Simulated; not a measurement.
# MoSe2: a trial structure relaxed, part 2 of 4

Where does MoSe2 go from the start given, structure listed in a database for this formula (R3m, No. 160)?

DFT PBE, scalar-relativistic, plane waves, PAW. Earlier steps stand in the parts before.

## 3. Relaxing cell and atoms

input.yaml

```yaml
crystal:
  lattice:
    - [1.6600684646, 0.9584409749, 6.859786385]
    - [-1.6600684646, 0.9584409749, 6.859786385]
    - [0.0, -1.9168819498, 6.859786385]
  atoms:
    - { symbol: Mo, position: [0.66675996, 0.66675996, 0.66675996] }
    - { symbol: Se, position: [0.41384459, 0.41384459, 0.41384459] }
    - { symbol: Se, position: [0.25306245, 0.25306245, 0.25306245] }
basis:
  ecutwfc: 420
kpoints:
  mp_grid: { grid: [12, 12, 12] }
hamiltonian:
  xc: pbe
scf:
  occupations: { method: gaussian, width: 0.02 }
output:
  forces: true
  stress: true
  eigenvalues: true
relax:
  adjacent_minimum: "off"
  f_tol: 0.01
  max_steps: 80
  cell: { stress_tol: 0.05 }
```

Command:

```sh
$ dft run input.yaml --threads 4 --pin off --max-ram 8192MiB --backend cpu --events-out ev --progress --plain --runs-dir out
```

The log of the run:

```text
Warning: RAYON_NUM_THREADS=4 ignored (pool sized by the plan → 4); use --threads N
basis.fft_grid_basis auto: the FFT boxes are laid along the combinations [[1, 0, -1], [0, 1, -1], [0, 0, 1]] of the cell's own vectors, 3.320, 3.320 and 7.123 Å long. The dense box has 24×24×48 points. Along the cell's own vectors, as sized, it would have 48×48×48, 4.00 times as many. Of the 6 symmetry operations that the crystal satisfies within crystal.symmetry.tolerance (time reversal apart; of a slab, those that keep its plane) the dense box along the cell's own vectors carries 6, and the one as laid loses 4 of those. basis.fft_grid_basis: typed keeps the cell's own vectors: state it where this run's energies or levels are differenced outside the engine with another run's, or held beside a run that keeps those vectors.
Engine: dft, x86_64-unknown-linux-gnu
Pseudopotentials: kind: paw
Pseudopotential: Mo, paw, valence charge 14, recommended cutoff 420 eV (normal), Mo.paw
Pseudopotential: Se, paw, valence charge 16, recommended cutoff 420 eV (normal), Se.paw
Functional definition: PBE
  parameter kappa = 0.804
  parameter beta = 0.06672455060314922
  exchange = pbe_x(kappa = kappa, mu = beta*pi^2/3)
  correlation = pbe_c(beta = beta)
Crystal: 3 atoms, lattice volume = 65.487 Å³
Basis set: ecut = 420 eV, 1289 PW (Γ), FFT grids on a1−a3, a2−a3, a3, exchange–correlation on 48×48×96 points (8 copies of the dense FFT grid, shifted against one another)
Bands: 28, of which v1, the nominal top of the filled ones, is band 23 counted from 1 (22 counted from 0)
Symmetry: 6 space group operations
Space group: R3m (ITA 160), of the structure as read, at distance tolerance 4.0e-5 Å
k-points: 189 of 1728 (time reversal used)
Non-local potential: Mo, projectors of the file, l = 0: 3, l = 1: 2, l = 2: 2, l = 3: 1
Non-local potential: Se, projectors of the file, l = 0: 2, l = 1: 2, l = 2: 3, l = 3: 1
PAW form: soft (Blöchl's): semilocal exchange-correlation on the pseudo side does not see the compensation charge
PAW one-centre angular grid: Mo, 590 points (default); XC on 64 Gauss nodes
PAW one-centre angular grid: Se, 590 points (default); XC on 64 Gauss nodes
Initial density: superposition of atomic densities (neutral atoms: chi_scale 0, normalization atom), corrected by the library's trained network
Initial wavefunctions: pseudopotential atomic-orbital guess
Functional: x = pbe(κ = 0.804, μ = 0.2195149727645171), c = pbe(β = 0.06672455060314922)
SCF iter   1: F=—  HF=-15896.211884 eV  |F-HF|=—  |Δ(HF+E_count)|=         —  Δρ=4.60e-3  dr2=3.70e-3  ethr=1.77e-3  ⟨swp⟩=6.4  Hψ=21585  notcnv=0
preconditioner: auto → Resta (q_TF=auto, 2.572 Å⁻¹)  ε∞=6.3  [insulator: Δε(μ)=1.140 eV  Ē_g=8.486 eV  σ=0.020 eV  W_gap=1.00  n_scr=22 (ndim 8)  ℏωp=19.5 eV  f_vac=0.126  D(μ)=0.00/eV (n_scr^D=0)  ε∞_Penn≈6.3]
SCF iter   2: F=—  HF=-15896.216857 eV  |F-HF|=—  |Δ(HF+E_count)|=   4.97e-3  Δρ=2.66e-3  dr2=1.36e-3  ethr=8.04e-6  ⟨swp⟩=2.0  Hψ=9369  notcnv=0  defer=189
SCF iter   3: F=—  HF=-15896.219061 eV  |F-HF|=—  |Δ(HF+E_count)|=   2.20e-3  Δρ=2.65e-4  dr2=9.18e-5  ethr=2.96e-6  ⟨swp⟩=2.0  Hψ=7560  notcnv=0  defer=189
SCF iter   4: F=—  HF=-15896.219077 eV  |F-HF|=—  |Δ(HF+E_count)|=   1.61e-5  Δρ=1.44e-4  dr2=2.35e-5  ethr=2.00e-7  ⟨swp⟩=2.2  Hψ=8665  notcnv=0  defer=189
SCF iter   5: F=—  HF=-15896.219082 eV  |F-HF|=—  |Δ(HF+E_count)|=   5.02e-6  Δρ=6.62e-5  dr2=4.83e-6  ethr=5.10e-8  ⟨swp⟩=2.0  Hψ=6133  notcnv=0  defer=189
SCF iter   6: F=—  HF=-15896.219085 eV  |F-HF|=—  |Δ(HF+E_count)|=   3.18e-6  Δρ=2.46e-5  dr2=1.31e-6  ethr=1.05e-8  ⟨swp⟩=2.0  Hψ=8018  notcnv=0  defer=189
SCF iter   7: F=—  HF=-15896.219086 eV  |F-HF|=—  |Δ(HF+E_count)|=   1.75e-7  Δρ=1.22e-5  dr2=2.45e-7  ethr=2.85e-9  ⟨swp⟩=2.0  Hψ=8892  notcnv=0  defer=189
SCF iter   8: F=-15896.219086 eV  HF=-15896.219086 eV  |F-HF|=1.48e-9  |Δ(HF+E_count)|=   9.42e-8  Δρ=3.16e-6  dr2=9.20e-9  ethr=2.17e-10  ⟨swp⟩=9.0  Hψ=22059  notcnv=0
SCF 1 converged in 8 iterations: F = -15896.219086 eV  dr2 = 9.20e-9
relax step   1: F+E_penalty+E_count = -15896.21908570 eV  Δ(F+E_penalty+E_count) = +0.000e0 eV  max|allowed force component| = 2.198e-1 eV/Å  Δτ_max = 0.0000 Å  P = +1.376 GPa  Ω = 65.487 Å³  (8 SCF iters, dr2 threshold 1.00e-7 eV, accepted)
Crystal: 3 atoms, lattice volume = 66.552 Å³
Basis set: ecut = 420 eV, 1343 PW (Γ), FFT grids on a1−a3, a2−a3, a3, exchange–correlation on 48×48×96 points (8 copies of the dense FFT grid, shifted against one another)
Initial density: handed on by an earlier stage of this run
Initial wavefunctions: those handed on with the density
iter 1 solved again at ethr=3.87e-6 eV; its pass at ethr=3.10e-3 eV (dr2=1.78e-3 eV) is discarded
SCF iter   1: F=—  HF=-15896.222098 eV  |F-HF|=—  |Δ(HF+E_count)|=         —  Δρ=1.26e-3  dr2=1.24e-3  ethr=3.87e-6  ⟨swp⟩=2.0  Hψ=29470  notcnv=0
preconditioner: auto → Resta (q_TF=auto, 2.565 Å⁻¹)  ε∞=6.3  [insulator: Δε(μ)=1.180 eV  Ē_g=8.380 eV  σ=0.020 eV  W_gap=1.00  n_scr=22 (ndim 8)  ℏωp=19.3 eV  f_vac=0.136  D(μ)=0.00/eV (n_scr^D=0)  ε∞_Penn≈6.3]
SCF iter   2: F=—  HF=-15896.221975 eV  |F-HF|=—  |Δ(HF+E_count)|=   1.23e-4  Δρ=7.10e-4  dr2=3.21e-4  ethr=2.70e-6  ⟨swp⟩=2.0  Hψ=5533  notcnv=0
SCF iter   3: F=—  HF=-15896.221954 eV  |F-HF|=—  |Δ(HF+E_count)|=   2.04e-5  Δρ=3.75e-4  dr2=1.25e-4  ethr=6.99e-7  ⟨swp⟩=1.3  Hψ=5653  notcnv=0
SCF iter   4: F=—  HF=-15896.221980 eV  |F-HF|=—  |Δ(HF+E_count)|=   2.59e-5  Δρ=7.40e-5  dr2=5.36e-6  ethr=2.71e-7  ⟨swp⟩=2.1  Hψ=6689  notcnv=0
SCF iter   5: F=—  HF=-15896.221982 eV  |F-HF|=—  |Δ(HF+E_count)|=   2.13e-6  Δρ=3.87e-5  dr2=1.50e-6  ethr=1.16e-8  ⟨swp⟩=2.0  Hψ=9450  notcnv=0
SCF iter   6: F=-15896.221984 eV  HF=-15896.221984 eV  |F-HF|=2.03e-7  |Δ(HF+E_count)|=   1.57e-6  Δρ=1.11e-5  dr2=1.97e-7  ethr=6.52e-10  ⟨swp⟩=3.5  Hψ=22677  notcnv=0
SCF 2 converged in 6 iterations: F = -15896.221984 eV  dr2 = 1.97e-7
relax step   2: F+E_penalty+E_count = -15896.22198415 eV  Δ(F+E_penalty+E_count) = -2.898e-3 eV  max|allowed force component| = 2.448e-1 eV/Å  Δτ_max = 0.0014 Å  P = -0.720 GPa  Ω = 66.552 Å³  energy of the carried Pulay correction = -1.321e-4 eV  (6 SCF iters, dr2 threshold 3.00e-7 eV, accepted)
Crystal: 3 atoms, lattice volume = 67.533 Å³
Basis set: ecut = 420 eV, 1349 PW (Γ), FFT grids on a1−a3, a2−a3, a3, exchange–correlation on 48×48×96 points (8 copies of the dense FFT grid, shifted against one another)
iter 1 solved again at ethr=9.69e-6 eV; its pass at ethr=3.10e-3 eV (dr2=4.46e-3 eV) is discarded
SCF iter   1: F=—  HF=-15896.227785 eV  |F-HF|=—  |Δ(HF+E_count)|=         —  Δρ=2.19e-3  dr2=4.18e-3  ethr=9.69e-6  ⟨swp⟩=1.9  Hψ=26747  notcnv=0
preconditioner: auto → Resta (q_TF=auto, 2.559 Å⁻¹)  ε∞=6.2  [insulator: Δε(μ)=1.224 eV  Ē_g=8.388 eV  σ=0.020 eV  W_gap=1.00  n_scr=22 (ndim 8)  ℏωp=19.2 eV  f_vac=0.151  D(μ)=0.00/eV (n_scr^D=0)  ε∞_Penn≈6.2]
SCF iter   2: F=—  HF=-15896.226911 eV  |F-HF|=—  |Δ(HF+E_count)|=   8.74e-4  Δρ=1.16e-3  dr2=1.09e-3  ethr=9.09e-6  ⟨swp⟩=2.0  Hψ=6882  notcnv=0
SCF iter   3: F=—  HF=-15896.226718 eV  |F-HF|=—  |Δ(HF+E_count)|=   1.93e-4  Δρ=3.56e-4  dr2=2.16e-4  ethr=2.37e-6  ⟨swp⟩=3.0  Hψ=10242  notcnv=0
SCF iter   4: F=—  HF=-15896.226740 eV  |F-HF|=—  |Δ(HF+E_count)|=   2.18e-5  Δρ=2.09e-4  dr2=5.56e-5  ethr=4.70e-7  ⟨swp⟩=2.2  Hψ=6353  notcnv=0
SCF iter   5: F=—  HF=-15896.226743 eV  |F-HF|=—  |Δ(HF+E_count)|=   2.78e-6  Δρ=6.00e-5  dr2=5.44e-6  ethr=1.21e-7  ⟨swp⟩=2.0  Hψ=5839  notcnv=0
SCF iter   6: F=—  HF=-15896.226746 eV  |F-HF|=—  |Δ(HF+E_count)|=   2.87e-6  Δρ=2.11e-5  dr2=6.75e-7  ethr=1.18e-8  ⟨swp⟩=2.0  Hψ=9450  notcnv=0
SCF iter   7: F=-15896.226746 eV  HF=-15896.226746 eV  |F-HF|=9.10e-8  |Δ(HF+E_count)|=   5.57e-7  Δρ=6.35e-6  dr2=5.27e-8  ethr=6.52e-10  ⟨swp⟩=6.0  Hψ=23457  notcnv=0
SCF 3 converged in 7 iterations: F = -15896.226746 eV  dr2 = 5.27e-8
relax step   3: F+E_penalty+E_count = -15896.22674634 eV  Δ(F+E_penalty+E_count) = -4.762e-3 eV  max|allowed force component| = 4.304e-2 eV/Å  Δτ_max = 0.0296 Å  P = -0.285 GPa  Ω = 67.533 Å³  energy of the carried Pulay correction = -2.520e-4 eV  (7 SCF iters, dr2 threshold 3.00e-7 eV, accepted)
[... 12 lines left out ...]
relax step   4: F+E_penalty+E_count = -15896.22878069 eV  Δ(F+E_penalty+E_count) = -2.034e-3 eV  max|allowed force component| = 4.209e-2 eV/Å  Δτ_max = 0.0249 Å  P = +0.214 GPa  Ω = 68.238 Å³  energy of the carried Pulay correction = -3.370e-4 eV  (7 SCF iters, dr2 threshold 3.00e-7 eV, accepted)
[... 13 lines left out ...]
relax step   5: F+E_penalty+E_count = -15896.23027706 eV  Δ(F+E_penalty+E_count) = -1.496e-3 eV  max|allowed force component| = 6.587e-2 eV/Å  Δτ_max = 0.0331 Å  P = +0.356 GPa  Ω = 69.544 Å³  energy of the carried Pulay correction = -4.922e-4 eV  (8 SCF iters, dr2 threshold 3.00e-7 eV, accepted)
[... 11 lines left out ...]
relax step   6: F+E_penalty+E_count = -15896.23112547 eV  Δ(F+E_penalty+E_count) = -8.484e-4 eV  max|allowed force component| = 1.517e-3 eV/Å  Δτ_max = 0.0221 Å  P = +0.008 GPa  Ω = 70.734 Å³  energy of the carried Pulay correction = -6.309e-4 eV  (7 SCF iters, dr2 threshold 3.00e-7 eV, accepted)
[... 15 lines left out ...]
relax step   7: F+E_penalty+E_count = -15896.23120823 eV  Δ(F+E_penalty+E_count) = -8.277e-5 eV  max|allowed force component| = 7.899e-3 eV/Å  Δτ_max = 0.0174 Å  P = +0.032 GPa  Ω = 71.506 Å³  energy of the carried Pulay correction = -7.197e-4 eV  (10 SCF iters, accepted)
[... 11 lines left out ...]
relax step   8: F+E_penalty+E_count = -15896.23119976 eV  Δ(F+E_penalty+E_count) = +8.470e-6 eV  max|allowed force component| = 5.802e-4 eV/Å  Δτ_max = 0.0032 Å  P = +0.005 GPa  Ω = 71.668 Å³  energy of the carried Pulay correction = -7.383e-4 eV  (7 SCF iters, dr2 threshold 1.19e-8 eV, accepted)
Basis set: ecut = 420 eV, 1393 PW (Γ), FFT grids on a1−a3, a2−a3, a3, exchange–correlation on 48×48×108 points (8 copies of the dense FFT grid, shifted against one another)
Initial wavefunctions: pseudopotential atomic-orbital guess (no wavefunctions were taken with the density)
iter 1 solved again at ethr=1.28e-7 eV; its pass at ethr=3.10e-3 eV (dr2=5.87e-5 eV) is discarded
SCF iter   1: F=—  HF=-15896.220271 eV  |F-HF|=—  |Δ(HF+E_count)|=         —  Δρ=9.86e-4  dr2=1.92e-5  ethr=1.28e-7  ⟨swp⟩=4.0  Hψ=36741  notcnv=0
preconditioner: auto → Resta (q_TF=auto, 2.534 Å⁻¹)  ε∞=5.9  [insulator: Δε(μ)=1.436 eV  Ē_g=8.379 eV  σ=0.020 eV  W_gap=1.00  n_scr=24 (ndim 8)  ℏωp=18.6 eV  f_vac=0.199  D(μ)=0.00/eV (n_scr^D=0)  ε∞_Penn≈5.9]
SCF iter   2: F=—  HF=-15896.228497 eV  |F-HF|=—  |Δ(HF+E_count)|=   8.23e-3  Δρ=5.00e-4  dr2=5.31e-6  ethr=4.18e-8  ⟨swp⟩=3.0  Hψ=8980  notcnv=0
SCF iter   3: F=—  HF=-15896.232017 eV  |F-HF|=—  |Δ(HF+E_count)|=   3.52e-3  Δρ=1.15e-4  dr2=2.60e-6  ethr=1.15e-8  ⟨swp⟩=2.3  Hψ=7994  notcnv=0
SCF iter   4: F=—  HF=-15896.232210 eV  |F-HF|=—  |Δ(HF+E_count)|=   1.93e-4  Δρ=1.25e-5  dr2=8.82e-8  ethr=5.64e-9  ⟨swp⟩=2.0  Hψ=6624  notcnv=0
SCF iter   5: F=—  HF=-15896.232212 eV  |F-HF|=—  |Δ(HF+E_count)|=   1.90e-6  Δρ=3.06e-6  dr2=1.20e-8  ethr=1.92e-10  ⟨swp⟩=2.0  Hψ=6597  notcnv=0
SCF iter   6: F=—  HF=-15896.232212 eV  |F-HF|=—  |Δ(HF+E_count)|=   4.90e-8  Δρ=6.19e-7  dr2=7.62e-10  ethr=2.60e-11  ⟨swp⟩=2.1  Hψ=7021  notcnv=0
SCF iter   7: F=—  HF=-15896.232212 eV  |F-HF|=—  |Δ(HF+E_count)|=  4.37e-11  Δρ=2.98e-7  dr2=1.23e-10  ethr=1.66e-12  ⟨swp⟩=2.0  Hψ=9447  notcnv=0
SCF iter   8: F=-15896.232212 eV  HF=-15896.232212 eV  |F-HF|=1.46e-11  |Δ(HF+E_count)|=  2.33e-10  Δρ=1.22e-7  dr2=1.82e-11  ethr=1.00e-12  ⟨swp⟩=7.1  Hψ=25371  notcnv=0
SCF 9 converged in 8 iterations: F = -15896.232212 eV  dr2 = 1.82e-11
relax step   9: F+E_penalty+E_count = -15896.23221178 eV  Δ(F+E_penalty+E_count) = -1.012e-3 eV  max|allowed force component| = 2.413e-4 eV/Å  Δτ_max = 0.0000 Å  P = +0.017 GPa  Ω = 71.668 Å³  stress off target by 4.13e-2 GPa  SCF on the basis re-selected at this cell (its energy is not comparable with the rows above)  (8 SCF iters)
basis re-selected at this cell: Δ(F+E_penalty+E_count) = -1.012e-3 eV, ΔP = +0.011 GPa vs the last step (what re-selecting the basis moved, of the pressure what is left beyond the Pulay correction that the steps carried, after the strain that the cell walked since its last selection, with what the two solves' SCF thresholds leave and, on support functions, any second-order correction that the steps lacked; it is no measure of the basis error at this ecutwfc). The dense FFT grid was sized anew with the basis: this SCF ran on 24×24×54 points, the steps before it on 24×24×48, so part of this shift can come from that change (see relax.cell in the input reference). This SCF's stress stands 4.13e-2 GPa from its target on what of the cell is left free (relax.cell.stress_tol is 5.00e-2 GPa) and its largest allowed force component is 2.41e-4 eV/Å (relax.f_tol is 1.00e-2 eV/Å): within both
SCF converged after 8 iterations
Free energy (F): -15896.232212 eV
Harris-Foulkes:  -15896.232212 eV  (|F-HF|=1.46e-11)
Internal energy: -15896.232212 eV  (E = F + TS)
E sigma→0 (E₀):  -15896.232212 eV
Fermi energy:    10.075875 eV
--- Per-component energies (eV) ---
  E_band       = -936.442722
  E_kinetic    = 678.048691
  E_local      = -7643.098959  (includes V_loc(G=0)·N_el)
  E_nonlocal   = -1047.935656
  E_hartree    = 3604.446693
  E_xc         = -392.196299
  E_vxc        = -425.764752  (∫ρ·V_xc dr)
  E_paw        = -7024.179884  (= ΣΔE_a)
  E_vpaw       = 293.415739  (= ΣTr[D̂ρ^β])
  E_aug_tail   = -0.001123  (compensation charges beyond the density's cutoff)
  E_ewald      = -4071.315675
  E_smearing   = -0.000000  (= −TS)
  E_closure    = -0.000000  (closes the sum)
  Σ components = -15896.232212   (vs F -15896.232212, Δ=0.00e0)
--- Forces (eV/Å), atoms counted from 1 ---
  atom   1  Mo     0.00000000    -0.00000000    -0.00002656
  atom   2  Se     0.00000000    -0.00000000     0.00024129
  atom   3  Se     0.00000000    -0.00000000    -0.00021473
  max |Σ_I F_I| component: 4.90e-9 eV/Å
--- Stress (GPa, compression-positive) ---
        0.004248       0.000000       0.000000
        0.000000       0.004248      -0.000000
        0.000000      -0.000000       0.041265
  P = ⅓ Tr σ = 0.0166 GPa (0.166 kbar)
--- Band table (eV; the first three rows and the last of 189) ---
  k-point 0: bands = ["-51.4877", "-38.0183", "-38.0183", "-38.0180", "-38.0180", "-37.9778", "-37.9778", "-37.9768", "-37.9768", "-37.9620", "-37.9599", "-25.6266", "-25.4640", "-25.4640", "-4.8237", "-3.7820", "3.8442", "7.2245", "7.2245", "8.0069", "8.1955", "8.1955", "8.8819", "12.1679", "12.1679", "12.4199", "12.4199", "14.4171"]
  k-point 1: bands = ["-51.4863", "-38.0183", "-38.0180", "-38.0180", "-38.0177", "-37.9778", "-37.9778", "-37.9770", "-37.9769", "-37.9619", "-37.9598", "-25.6231", "-25.4804", "-25.4678", "-4.7314", "-3.7328", "3.9607", "6.9821", "7.3176", "7.4942", "8.0422", "8.5299", "8.8871", "11.9345", "11.9500", "12.2791", "12.3099", "14.8845"]
  k-point 2: bands = ["-51.4825", "-38.0181", "-38.0180", "-38.0173", "-38.0170", "-37.9779", "-37.9778", "-37.9773", "-37.9769", "-37.9616", "-37.9594", "-25.6134", "-25.5247", "-25.4779", "-4.4673", "-3.5923", "4.2741", "6.3823", "6.8328", "7.5783", "7.6773", "8.5280", "8.8137", "11.2690", "11.7703", "11.9485", "12.6247", "15.5070"]
  k-point 188: bands = ["-51.4877", "-38.0183", "-38.0183", "-38.0180", "-38.0180", "-37.9778", "-37.9778", "-37.9768", "-37.9768", "-37.9620", "-37.9600", "-25.6266", "-25.4641", "-25.4641", "-4.7879", "-3.8392", "4.1255", "7.1105", "7.2228", "7.2228", "8.1986", "8.1986", "9.3565", "12.1833", "12.1833", "12.4003", "12.4003", "15.2560"]
--- Relaxed structure (8 steps of the walk, 8 accepted, 1 SCFs on fresh bases) ---
  F+E_penalty+E_count = -15896.23221178 eV   max|allowed force component| = 2.413e-4 eV/Å   (the final SCF, on the basis selected at the relaxed cell)
  cell:  # Å, volume = 71.6683 Å³
    - [1.6604295717981645, 0.9586494602480847, 7.504049248068075]
    - [-1.6604295717981645, 0.9586494602480847, 7.504049248068075]
    - [4.779547435351358e-17, -1.9172989204961695, 7.504049248068075]
  atoms:
    - { symbol: Mo, position: [0.6667794218104386, 0.6667794218104386, 0.6667794218104386] }
    - { symbol: Se, position: [0.40756407449740045, 0.40756407449740045, 0.40756407449740045] }
    - { symbol: Se, position: [0.25932350369216106, 0.25932350369216106, 0.25932350369216106] }
```

Run time: 87 s. Hardware: 4 threads of AMD EPYC 7R43 (Zen 3), shared host; peak memory 0.67 GiB.

Relaxation path:

```csv
step,energy from step 1 (eV/cell),largest force component (eV/Å),pressure (GPa),volume (Å³)
1,0.0000,0.2198,1.38,65.49
2,-0.0029,0.2448,-0.72,66.55
3,-0.0077,0.0430,-0.28,67.53
4,-0.0097,0.0421,0.21,68.24
5,-0.0112,0.0659,0.36,69.54
6,-0.0120,0.0015,0.01,70.73
7,-0.0121,0.0079,0.03,71.51
8,-0.0121,0.0006,0.01,71.67
9,-0.0131,0.0002,0.02,71.67
```

Step 1 is the start. Step 9 repeats the geometry before it on a plane-wave basis chosen anew for that cell, so its energy need not be comparable with the rows above.

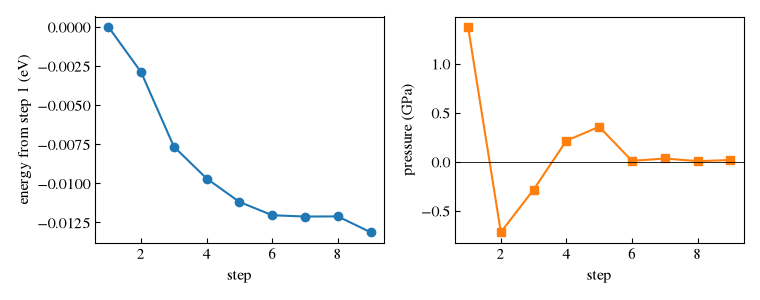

Energy and pressure along the relaxation.

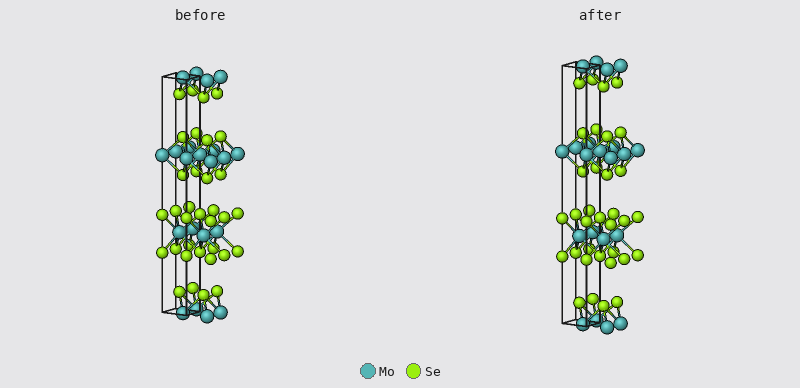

Before and after, at one scale.

Lengths and angles in the start's conventional setting:

|  | before | after | change |
| --- | --- | --- | --- |
| a (Å) | 3.320 | 3.321 | 0.0 % |
| b (Å) | 3.320 | 3.321 | 0.0 % |
| c (Å) | 20.579 | 22.512 | +9.4 % |
| volume (Å³/atom) | 21.83 | 23.89 | +9.4 % |
| shortest distance (Å) | 2.532 | 2.542 | +0.4 % |
| space group (0.01 Å) | R3m | R3m | same |

The end holds layers, chains or molecules that no bond joins, and this functional has no dispersion term, so the space between them comes out too large.

Forces and stress were held to the start's 6 operations: a distortion of lower symmetry was not tested.

(Continued in part 3 of 4.)
